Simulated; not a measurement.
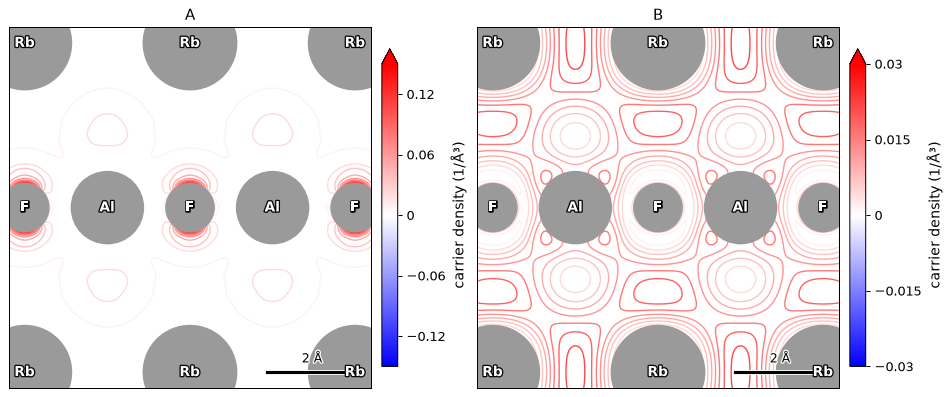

RbAlF$_{4}$, doped once with holes and once with electrons (0.5 e in the calculation's cell of 6 atoms, uniform background, atoms fixed). Each panel shows the carrier's density (positive where it sits) on the (011) plane of the conventional cell; grey discs cover the cores. Cores are masked to 1.0 Å (Rb), 0.8 Å (Al) and 0.6 Å (F). This is very heavy doping.

Space group P4/mmm; not relaxed (largest force 0.7 eV/Å); the calculation finds a residual pressure of about 5 GPa at this fixed cell.

All numbers below come from DFT PBE, scalar-relativistic, plane waves, PAW.

**Which panel shows the hole and which the electron?**

A is the hole: outside the cores it is densest at the edge of the masked core of F; it divides as F about 90 %, Rb about 10 % and Al little. B is the electron: outside the cores it is densest 1.9 Å from a rubidium nucleus and 2.2 Å from a fluorine one; it divides as F about 60 %, Rb about 40 % and Al little. Shares are sums over atomic cells sized by the Bader volumes, which fill 30 % (Rb), under 10 % (Al) and 65 % (F) of the cell, so only an excess over these marks a preference; they are shares of the net change, screening included, and the band-edge orbitals themselves can be more concentrated.

Run times: 31 s (hole) and 32 s (electron), on 2 threads of Arm Neoverse N1, on a shared host.
